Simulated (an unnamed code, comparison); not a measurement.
System: Bi₂Te₃ (rhombohedral tetradymite), space group R-3m (No. 166).

Calculation (unnamed code): density functional and related methods for the ideal system with static nuclei, beside a published experiment.

measurement temperature 300 K.

The measurement: X-ray diffraction, Rietveld refinement; powder ground from single crystal.

Settings: LDA: 420 eV, k mesh 9×9×9, own relaxed cell; PBE: 420 eV, k mesh 9×9×9, own relaxed cell; PBE+D3(BJ): 420 eV, k mesh 9×9×9, own relaxed cell; PBEsol: 420 eV, k mesh 9×9×9, own relaxed cell; r2SCAN: 500 eV, k mesh 9×9×9, own relaxed cell.

Describe the result: the lattice constant c (R-3m, standard setting, hexagonal axes) by several levels of theory beside the measured value. The cases: LDA; PBE; PBE+D3(BJ); PBEsol; r2SCAN.

The measured value is 30.497 Å. About equally near: PBEsol; PBE+D3(BJ). From nearest to farthest: PBEsol 30.30 (−0.6 %); PBE+D3(BJ) 30.30 (−0.7 %); LDA 29.88 (−2.0 %); PBE 32.05 (+5.1 %); r2SCAN 32.31 (+5.9 %) (values in Å). The measurement lies within the span of the levels: LDA falls short and PBE overshoots, the usual pattern of over- and underbinding; PBE lacks the dispersion attraction, which the corrected levels supply.

```json
{"source": "LDA", "lattice constant (Å)": "29.88"}
{"source": "PBE", "lattice constant (Å)": "32.05"}
{"source": "PBE+D3(BJ)", "lattice constant (Å)": "30.30"}
{"source": "PBEsol", "lattice constant (Å)": "30.30"}
{"source": "r2SCAN", "lattice constant (Å)": "32.31"}
{"source": "measured", "lattice constant (Å)": "30.50"}
```

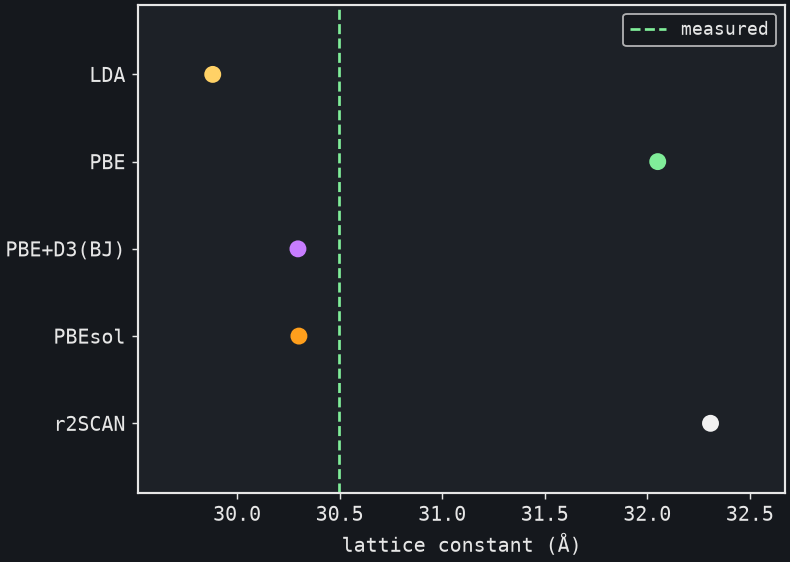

Caveats: about the measurement and the calculation: same quantity in the same hexagonal setting; measured at 300 K, computed for static nuclei; runs made as convergence tests (coarser mesh, lower cutoff, thinner slab) are left out here.

Notes kept with the whole set of runs made for this paper; some concern runs or levels that aren't shown here:
- The PBE, cutoff lowered to 240 eV run 'relax cell and atoms' ended as not converged.
- Cells, moduli and phonons were computed without spin-orbit coupling.
- The levels marked 'coarse k mesh' or 'cutoff lowered' are unconverged on purpose, to show what the saving costs.

Wall-clock times with 5 atoms in the input, where recorded: PBE single point (2 runs), 6.5 to 16 s each on 1 to 2 threads; PBEsol cell relaxation, 29 s on 4 threads; r2SCAN cell relaxation, 1.8 min on 4 threads; PBE cell relaxation (4 runs), 44 s to 3 min each on 1 to 2 threads; PBE+D3(BJ) cell relaxation, 2.5 min on 4 threads; LDA cell relaxation, 2.8 min on 4 threads. They ran on various Arm Neoverse and Intel Xeon processors. Launch command of the longest: `dft run input.yaml --threads 1 --pin off --max-ram 2560MiB --backend cpu --events-out ev --progress --plain --runs-dir out`. Each time covers all that its run computed. The hosts were shared with other jobs. The unnamed code was a development build.
